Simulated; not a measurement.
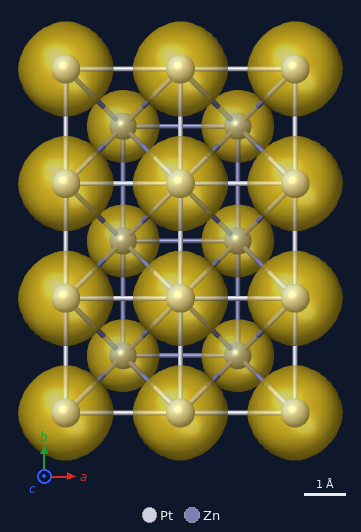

The picture shows: ZnPt. Isosurface of the valence charge density (pseudo) at 0.5 e/Å³ (yellow), seen along the c axis. Sticks mark near contacts.

Space group P4/mmm; computed pressure about 16 GPa in this cell.

Computed with an electronic-structure code, Kohn-Sham DFT of a periodic cell, PBE, built-in PAW.

```
Pt Zn
1.0
     2.80553    0.00000    0.00000
     0.00000    2.80553    0.00000
     0.00000    0.00000    3.43835
Pt Zn
1 1
Direct
  0.00000 0.00000 0.00000
  0.50000 0.50000 0.50000
```

Q: What does this surface tell about the bonding?

A: At this value the density breaks into separate islands; it holds about 80 % of the electrons treated as valence (semicore included). It bridges none of the near contacts. It is pinched off along the shortest Zn–Pt (2.63 Å), Pt–Pt (2.81 Å) and Zn–Zn (2.81 Å) contacts. On the grid the lowest density along these lines, outside the cores, is 0.33 e/Å³ (Zn–Pt, 2.63 Å), 0.37 e/Å³ (Pt–Pt, 2.81 Å) and 0.17 e/Å³ (Zn–Zn, 2.81 Å).

Q: Does the calculation give a band gap?

A: It has no gap at the Fermi level at this level of theory.

Run time: the PBE single point behind this (2 atoms in its input) took 1.1 s (wall time) on 2 threads of Arm Neoverse V2, with a peak memory of 0.32 GiB. Command: `dft run input.yaml --threads 2 --pin off --max-ram 5120MiB --backend cpu --events-out ev --progress --plain --runs-dir out`. The host was shared, so the time is rough. The program was a development build.
